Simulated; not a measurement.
**TiSi: density, localisation and related maps**

Input

```
crystal:
  lattice:
    - [1.8039885186, -2.1034113302, 0.0]
    - [1.8039885186, 2.1034113302, 0.0]
    - [0.0, 0.0, 3.7784034724]
  atoms:
    - { symbol: Ti, position: [0.5, 0.5, 0.0] }
    - { symbol: Si, position: [0.0, 0.0, 0.5] }
hamiltonian:
  xc: pbe
  pseudopotentials: { kind: paw }
kpoints:
  mp_grid: { grid: [10, 10, 7] }
scf:
  occupations: { method: fermi_dirac, width: 0.05 }
output:
  forces: true
  stress: true
  eigenvalues: true
  write_density: true
  write_potential: true
  elf: true
  volumetric_format: npy
```

Command:

```sh
dft run input.yaml --threads 2 --pin off --max-ram 5120MiB --backend cpu --events-out ev --progress --plain --runs-dir out
```

Below, planes, directions and counts refer to the conventional cell (a = 3.61 Å, b = 4.21 Å, c = 3.78 Å, α = 90.00°, β = 90.00°, γ = 90.00°).

Space group Cmmm; a cell that goes back to a database of computed crystals (as listed there, or changed since), not necessarily the ambient phase; computed pressure about 3 GPa in this cell.

The calculation used Kohn-Sham DFT of a periodic cell, PBE, built-in PAW.

Core electrons are frozen (PAW), and the valence fields are smoothed inside the atomic spheres.

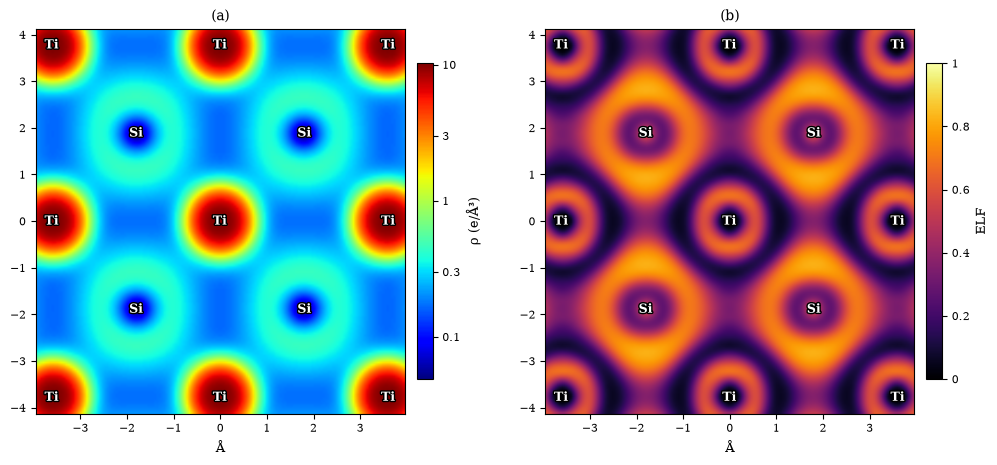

Figure 1. (a) valence electron density; (b) ELF on the (010) plane of the conventional cell.

Question: Read the bonding off the picture.

Answer:
- The plane passes through Ti and Si nuclei.
- Ti–Si (2.61 Å): ρ is about 0.3 e/Å³ halfway; the ELF peaks at about 0.75 in the valence shell of Si, 0.9 Å from its nucleus, and is about 0.40 at the midpoint.
- Between the atoms the lowest density in this plane is 0.16 e/Å³.
- The features right at Ti lie inside the PAW spheres, where the map follows smoothed inner orbitals and isn't to be read closely.

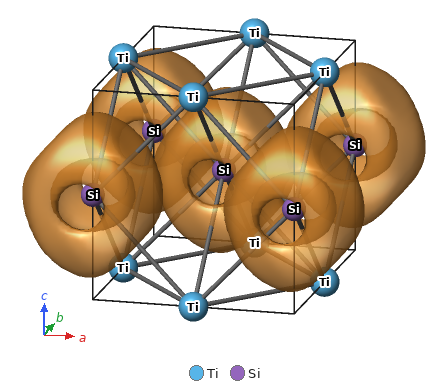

Figure 2. Isosurface of the electron localisation function at 0.6 (orange), seen slightly off an axis. Core shells and regions of very low density are left out. Sticks mark near contacts.

Question: Describe the localisation domains.

Answer: At this value the surface marks out two regions wrapped around Si (the valence shell of each), counted in one cell of 4 atoms. Any copies at cell faces, edges or corners count once. Profiles from the grid: Ti–Ti (2.77 Å): the ELF is about 0.30 at the midpoint.

Question: Metal or insulator at this level of theory?

Answer: It is metallic or semimetallic at this level of theory: no gap opens.

Run time: the PBE single point behind this (2 atoms in its input) took 2.7 s on 2 threads of Arm Neoverse N1, with a peak memory of 0.33 GiB. The host was shared, and the program was a development build.
